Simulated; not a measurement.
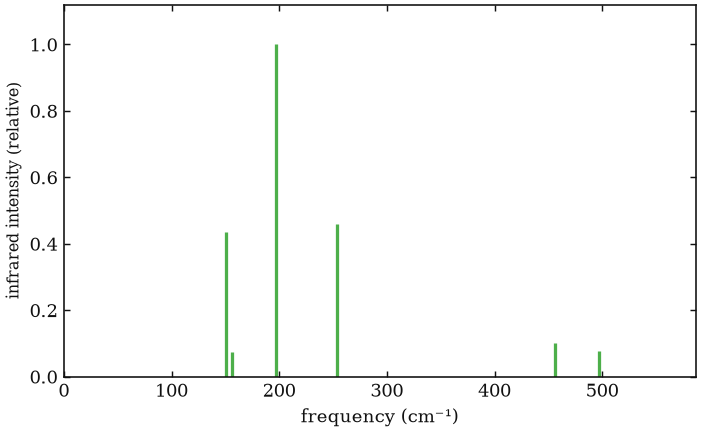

Plotted: infrared spectrum of the zone-centre phonons for BaTiO₃, space group R3m (No. 160). The spectrum is scaled to its strongest line. These are zero-field (TO) frequencies; inactive modes don't show.

Starting cell:
```yaml
crystal:
  lattice:
    - [2.86037, 1.65144, 2.34605]
    - [-2.86037, 1.65144, 2.34605]
    - [0.00000, -3.30287, 2.34605]
  atoms:
    - { symbol: Ba, position: [0.00268, 0.00268, 0.00268] }
    - { symbol: Ti, position: [0.51280, 0.51280, 0.51280] }
    - { symbol: O, position: [0.49032, 0.49032, 0.98258] }
    - { symbol: O, position: [0.49032, 0.98258, 0.49032] }
    - { symbol: O, position: [0.98258, 0.49032, 0.49032] }
```

Method: infrared-active and silent optical phonons at the zone centre of an insulator with atoms at rest in the given cell, intensity summed over the level, zero macroscopic field, imaginary frequencies are negative; PAW. Level: PBE+U, no spin polarisation. Hubbard U_eff: Ti d 4 eV.

- wave cutoff: 420 eV
- k mesh: 6×6×6
- occupations: fixed
- pressure: 0 GPa

This calculation gives: strongest infrared line 197.5 cm⁻¹ and highest clear line 497.2 cm⁻¹.

Now the cell is expanded by 2.0 % in volume, to 13.56 Å³/atom. What happens?

The strongest infrared line rises from 197.5 to 227.2 cm⁻¹ (+15 %) and the highest clear line rises from 497.2 to 508.2 cm⁻¹ (+2.2 %). The shift of the strongest infrared line amounts to a Grüneisen parameter of −7.07.

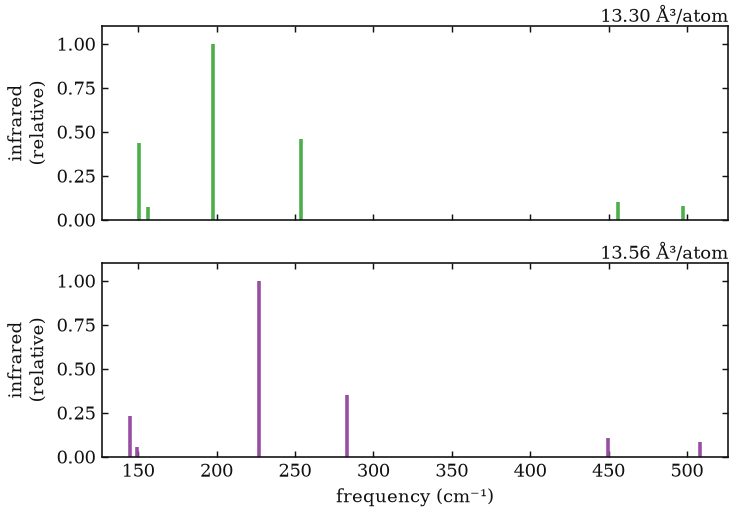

The two results together.

Timing: of two timed runs behind this (PBE+U phonon), the shorter took 4.2 min of wall time and the longer 4.6 min, on 2 threads of Arm Neoverse V1. Launch command: `dft run input.yaml --threads 2 --pin off --max-ram 7168MiB --backend cpu --events-out ev --progress --plain --runs-dir out`. The hosts were shared, and the program was a development build.
